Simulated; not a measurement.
**Two runs on LaMg3**

System: LaMg3 (Fm-3m, 4 atoms in the cell).
Method of run A: DFT, PBE, all-electron datasets made for the crystal, no spin polarisation.

The structure derives from an entry of the Crystallography Open Database. Text and figures count atoms from 1; the logs count them from 0 in places.

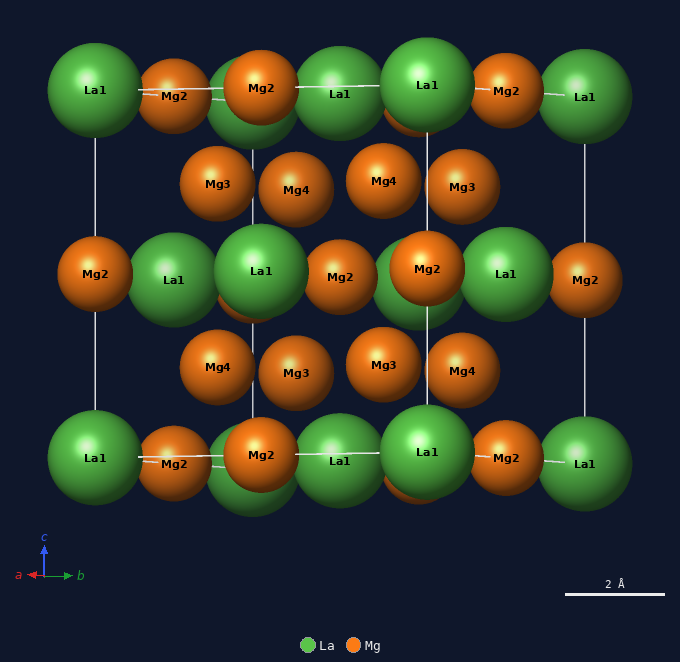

Fig. 1: The structure as given in the input (spheres-only view of the cell 4 times as large as that of the calculation, set on its symmetry axes, seen at an oblique angle; atoms are numbered from 1 in the order of the input).

### The input, run A
```yaml
crystal:
  lattice:
    - [0.0, 3.7465, 3.7465]
    - [3.7465, 0.0, 3.7465]
    - [3.7465, 3.7465, 0.0]
  atoms:
    - { symbol: La, position: [0.0, 0.0, 0.0] }
    - { symbol: Mg, position: [0.5, 0.5, 0.5] }
    - { symbol: Mg, position: [0.25, 0.25, 0.25] }
    - { symbol: Mg, position: [0.75, 0.75, 0.75] }
kpoints:
  mp_grid: { grid: [9, 9, 9] }
  band_path:
    path:
      - [0.0, 0.0, 0.0]
      - [0.5, 0.0, 0.5]
      - [0.625, 0.25, 0.625]
      - [0.375, 0.375, 0.75]
      - [0.0, 0.0, 0.0]
      - [0.5, 0.5, 0.5]
      - [0.5, 0.25, 0.75]
      - [0.5, 0.0, 0.5]
    npoints: 8
scf:
  occupations: { method: tetrahedron }
hamiltonian:
  xc: pbe
  pseudopotentials: { kind: all_electron, datasets: crystal }
output:
  forces: true
  stress: true
  eigenvalues: true
  efg: { contact_densities: true }
```

Command:
```bash
dft run input.yaml --threads 1 --pin off --max-ram 3072MiB --backend cpu --events-out ev --progress --plain --runs-dir out
```

Hardware: 1 thread of an Arm (aarch64) CPU, shared host.

### Output, shortened to warnings, some set-up lines, iterations and results (run A)
```
Warning: output.forces, output.stress, relax.cell or npt_langevin: where a Kohn–Sham band that disperses or a degenerate level is filled in part under the method tetrahedron, the forces or the stress that this run publishes need not agree with its energy (scf.occupations.method in the input reference, under Limitations); prefer a smearing scheme for the forces or the stress
Basis set: ecut = 240 eV, 893 PW (Γ), exchange–correlation on 54×54×54 points (8 copies of the dense FFT grid, shifted against one another)
Symmetry: 48 space group operations
k-points: 35 of 729
Initial density: superposition of atomic densities (neutral atoms: chi_scale 0, normalization atom)
[...]
SCF iter   1: F=—  HF=-247463.106362 eV  |F-HF|=—  |Δ(HF+E_count)|=         —  Δρ=1.52e-2  dr2=5.69e-1  ethr=3.12e-3  ⟨swp⟩=7.1  Hψ=3473  notcnv=0
SCF iter   2: F=—  HF=-247462.959645 eV  |F-HF|=—  |Δ(HF+E_count)|=   1.47e-1  Δρ=1.04e-2  dr2=2.33e-1  ethr=3.12e-3  ⟨swp⟩=3.4  Hψ=1118  notcnv=0  defer=12
SCF iter   3: F=—  HF=-247462.916596 eV  |F-HF|=—  |Δ(HF+E_count)|=   4.30e-2  Δρ=2.97e-3  dr2=1.60e-2  ethr=9.17e-5  ⟨swp⟩=4.9  Hψ=2984  notcnv=0  defer=33
SCF iter   4: F=—  HF=-247462.909764 eV  |F-HF|=—  |Δ(HF+E_count)|=   6.83e-3  Δρ=1.52e-3  dr2=3.66e-3  ethr=9.17e-5  ⟨swp⟩=3.6  Hψ=1249  notcnv=0  defer=110
SCF iter   5: F=—  HF=-247462.908719 eV  |F-HF|=—  |Δ(HF+E_count)|=   1.05e-3  Δρ=5.14e-4  dr2=5.18e-4  ethr=2.15e-5  ⟨swp⟩=5.6  Hψ=1730  notcnv=0  defer=48
SCF iter   6: F=—  HF=-247462.908492 eV  |F-HF|=—  |Δ(HF+E_count)|=   2.26e-4  Δρ=1.58e-4  dr2=4.56e-5  ethr=3.05e-6  ⟨swp⟩=6.1  Hψ=1677  notcnv=0  defer=21
SCF iter   7: F=—  HF=-247462.908483 eV  |F-HF|=—  |Δ(HF+E_count)|=   9.84e-6  Δρ=3.30e-5  dr2=1.91e-6  ethr=2.68e-7  ⟨swp⟩=5.5  Hψ=1606  notcnv=0  defer=26
SCF iter   8: F=—  HF=-247462.908483 eV  |F-HF|=—  |Δ(HF+E_count)|=   6.80e-7  Δρ=8.05e-6  dr2=1.79e-7  ethr=1.12e-8  ⟨swp⟩=6.8  Hψ=1929  notcnv=0  defer=33
SCF iter   9: F=-247462.908483 eV  HF=-247462.908483 eV  |F-HF|=2.12e-9  |Δ(HF+E_count)|=   4.16e-7  Δρ=1.59e-6  dr2=4.04e-9  ethr=1.05e-9  ⟨swp⟩=5.7  Hψ=1645  notcnv=0  …
SCF 1 converged in 9 iterations: F = -247462.908483 eV  dr2 = 4.04e-9
  Residual-converged pass: ⟨swp⟩=5.1  Hψ=1571  notcnv=0  max |occ|·‖R‖ = 6.4e-6 eV (tolerance 6.7e-6 eV)  dr2=4.19e-9  dr2_onsite=1.34e-9  max |Δocc| = 2.0e-10
NSCF: frozen V_eff on 57 k-points
SCF converged after 9 iterations
Stability not checked: this state was not tested for a lower state beside it, because cold or Methfessel-Paxton smearing, or corrected tetrahedra, fill the levels in a way that the test cannot read (fill_not_monotonic; see scf.lower_state_search)
Free energy (F): -247462.908483 eV
Harris-Foulkes:  -247462.908483 eV  (|F-HF|=2.12e-9)
Internal energy: -247462.908545 eV  (E = F + TS)
E sigma→0 (E₀):  -247462.908483 eV
Entropy (-TS):   0.000062 eV (0.016 meV/atom)
Past the cutoff: the bands carry plane waves up to 1.75 times it, of which those up to 1.5 times it add -0.000050 eV an atom, each by itself; the spheres take 0.000024 eV an atom off the energy for waves past 1.75 times it
By the cutoff:   a pressure is off by up to 0.004 GPa (1.2 times the spheres' own share and the shells' term, over an atom's volume, and 0.004 GPa: a bound that held against runs at twice the plane waves)
Past the cutoffs: a stress includes 0.0002 GPa for waves and charges beyond them, in addition to the slope of what the spheres take
In the spheres:  the bands' charges fall short by 4.8e-7 e at most (sound up to 1e-3)
Fermi energy:    8.367541 eV
--- Per-component energies (eV) ---
  E_band       = -42.483981
  E_kinetic    = 270.237903
  E_local      = -449.466073  (includes V_loc(G=0)·N_el)
  E_nonlocal   = -11.210165
  E_hartree    = 191.103243
  E_xc         = -196.997061
  E_vxc        = -241.156573  (∫ρ·V_xc dr)
  E_paw        = -247900.257627  (= ΣΔE_a)
  E_vpaw       = -1347.291489  (= ΣTr[D̂ρ^β])
  E_ewald      = -720.514700
  E_smearing   = 0.000062  (= −TS)
  E_closure    = 1354.195934  (closes the sum)
  Σ components = -247462.908483   (vs F -247462.908483, Δ=0.00e0)
  The terms above E_closure are by the made datasets' own strengths, without shells solved beside the bands.
--- Forces (eV/Å), atoms counted from 1 ---
  atom   1  La    -0.00000000     0.00000000    -0.00000000
  atom   2  Mg     0.00000000    -0.00000000    -0.00000000
  atom   3  Mg     0.00000000     0.00000000     0.00000000
  atom   4  Mg     0.00000000     0.00000000     0.00000000
  max |Σ_I F_I| component: 5.78e-18 eV/Å
--- Stress (GPa, compression-positive) ---
        0.203155      -0.000000      -0.000000
        0.000000       0.203155      -0.000000
       -0.000000       0.000000       0.203155
  P = ⅓ Tr σ = 0.2032 GPa (2.032 kbar)
--- PAW observables at the nuclei: V_zz in 10²¹ V/m², potentials from the cell's mean, atoms counted from 1 ---
[...]
```

For run B the input was changed thus:
```diff
-  occupations: { method: tetrahedron }
+  occupations: { method: fermi_dirac, width: 0.03 }
```

How does run B compare with run A?

The energy of run B (smearing taken to zero) is 2.3 meV per atom higher, which measures how much it depends on this numerical setting. The number of SCF iterations is the same.

### Output, shortened to warnings, some set-up lines, iterations and results (run B)
```
Basis set: ecut = 240 eV, 893 PW (Γ), exchange–correlation on 54×54×54 points (8 copies of the dense FFT grid, shifted against one another)
Symmetry: 48 space group operations
k-points: 35 of 729
Initial density: superposition of atomic densities (neutral atoms: chi_scale 0, normalization atom)
[...]
SCF iter   1: F=—  HF=-247463.107464 eV  |F-HF|=—  |Δ(HF+E_count)|=         —  Δρ=1.53e-2  dr2=5.85e-1  ethr=3.52e-3  ⟨swp⟩=2.2  Hψ=4842  notcnv=0
SCF iter   2: F=—  HF=-247462.960202 eV  |F-HF|=—  |Δ(HF+E_count)|=   1.47e-1  Δρ=1.02e-2  dr2=2.12e-1  ethr=3.44e-3  ⟨swp⟩=2.0  Hψ=1470  notcnv=0
SCF iter   3: F=—  HF=-247462.911004 eV  |F-HF|=—  |Δ(HF+E_count)|=   4.92e-2  Δρ=2.82e-3  dr2=1.34e-2  ethr=7.89e-5  ⟨swp⟩=3.2  Hψ=3714  notcnv=0  defer=1
SCF iter   4: F=—  HF=-247462.906044 eV  |F-HF|=—  |Δ(HF+E_count)|=   4.96e-3  Δρ=1.41e-3  dr2=3.28e-3  ethr=7.88e-5  ⟨swp⟩=2.2  Hψ=1463  notcnv=0  defer=2
SCF iter   5: F=—  HF=-247462.904466 eV  |F-HF|=—  |Δ(HF+E_count)|=   1.58e-3  Δρ=2.20e-4  dr2=5.67e-5  ethr=1.93e-5  ⟨swp⟩=2.8  Hψ=1758  notcnv=0  defer=1
SCF iter   6: F=—  HF=-247462.904460 eV  |F-HF|=—  |Δ(HF+E_count)|=   5.95e-6  Δρ=1.00e-4  dr2=2.51e-5  ethr=3.33e-7  ⟨swp⟩=4.3  Hψ=1454  notcnv=0  defer=1
SCF iter   7: F=—  HF=-247462.904451 eV  |F-HF|=—  |Δ(HF+E_count)|=   8.79e-6  Δρ=1.40e-5  dr2=5.82e-7  ethr=1.47e-7  ⟨swp⟩=2.9  Hψ=1092  notcnv=0  defer=1
SCF iter   8: F=—  HF=-247462.904452 eV  |F-HF|=—  |Δ(HF+E_count)|=   5.71e-7  Δρ=1.05e-5  dr2=2.67e-7  ethr=3.42e-9  ⟨swp⟩=4.8  Hψ=1664  notcnv=0  defer=1
SCF iter   9: F=-247462.904452 eV  HF=-247462.904452 eV  |F-HF|=3.80e-8  |Δ(HF+E_count)|=   8.13e-8  Δρ=4.09e-6  dr2=4.40e-8  ethr=1.57e-9  ⟨swp⟩=2.1  Hψ=1046  notcnv=0  …
SCF 1 converged in 9 iterations: F = -247462.904454 eV  dr2 = 4.40e-8
  Residual-converged pass: ⟨swp⟩=4.9  Hψ=1692  notcnv=0  max |occ|·‖R‖ = 6.5e-6 eV (tolerance 6.7e-6 eV)  dr2=3.04e-8  dr2_onsite=1.01e-8  max |Δocc| = 8.5e-9
NSCF: frozen V_eff on 57 k-points
SCF converged after 9 iterations
Free energy (F): -247462.904454 eV
Harris-Foulkes:  -247462.904454 eV  (|F-HF|=3.80e-8)
Internal energy: -247462.894467 eV  (E = F + TS)
E sigma→0 (E₀):  -247462.899461 eV
Entropy (-TS):   -0.009987 eV (-2.497 meV/atom)
Past the cutoff: the bands carry plane waves up to 1.75 times it, of which those up to 1.5 times it add -0.000049 eV an atom, each by itself; the spheres take 0.000024 eV an atom off the energy for waves past 1.75 times it
By the cutoff:   a pressure is off by up to 0.004 GPa (1.2 times the spheres' own share and the shells' term, over an atom's volume, and 0.004 GPa: a bound that held against runs at twice the plane waves)
Past the cutoffs: a stress includes 0.0002 GPa for waves and charges beyond them, in addition to the slope of what the spheres take
In the spheres:  the bands' charges fall short by 9.5e-8 e at most (sound up to 1e-3)
Fermi energy:    8.341425 eV
--- Per-component energies (eV) ---
  E_band       = -42.398218
  E_kinetic    = 270.259005
  E_local      = -449.570633  (includes V_loc(G=0)·N_el)
  E_nonlocal   = -11.163643
  E_hartree    = 191.183179
  E_xc         = -197.002579
  E_vxc        = -241.163524  (∫ρ·V_xc dr)
  E_paw        = -247900.304797  (= ΣΔE_a)
  E_vpaw       = -1347.340142  (= ΣTr[D̂ρ^β])
  E_ewald      = -720.514700
  E_smearing   = -0.009987  (= −TS)
  E_closure    = 1354.219701  (closes the sum)
  Σ components = -247462.904454   (vs F -247462.904454, Δ=0.00e0)
  The terms above E_closure are by the made datasets' own strengths, without shells solved beside the bands.
--- Forces (eV/Å), atoms counted from 1 ---
  atom   1  La    -0.00000000     0.00000000     0.00000000
  atom   2  Mg     0.00000000    -0.00000000    -0.00000000
  atom   3  Mg     0.00000000     0.00000000    -0.00000000
  atom   4  Mg     0.00000000     0.00000000     0.00000000
  max |Σ_I F_I| component: 4.63e-18 eV/Å
--- Stress (GPa, compression-positive) ---
        0.225200       0.000000       0.000000
       -0.000000       0.225200       0.000000
        0.000000       0.000000       0.225200
  P = ⅓ Tr σ = 0.2252 GPa (2.252 kbar)
--- PAW observables at the nuclei: V_zz in 10²¹ V/m², potentials from the cell's mean, atoms counted from 1 ---
  atom   1  La V_zz =    -0.000000   η = 0.0000   by run symmetry: forbidden
            electrostatic potential = -9870.266631 V   contact ρ = 2246645.732948 e/Å³
  atom   2  Mg V_zz =    +0.000000   η = 0.0000   by run symmetry: forbidden
[...]
```

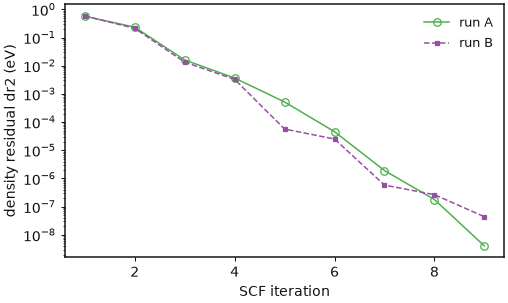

Fig. 2: Convergence of the two runs: density residual dr2 against the SCF iteration. Run A takes 9 iterations in all, and run B takes 9.

### The two runs side by side

```csv
quantity,run A,run B
outcome,converged,converged
free energy per atom (eV),−61865.7271,−61865.7261
"energy per atom, smearing taken to zero (eV)",−61865.7271,−61865.7249
pressure (GPa),0.20,0.23
largest force (eV/Å),0.000,0.000
SCF iterations,9,9
irreducible k-points,35,35
plane waves at Γ,893,893
wall time (shared host),21 s,27 s
```

For run A: Warnings: the field gradients leave out spin–orbit coupling; forces and stress from tetrahedron occupations may miss the slope of the energy. For run B: Warnings: the field gradients leave out spin–orbit coupling.
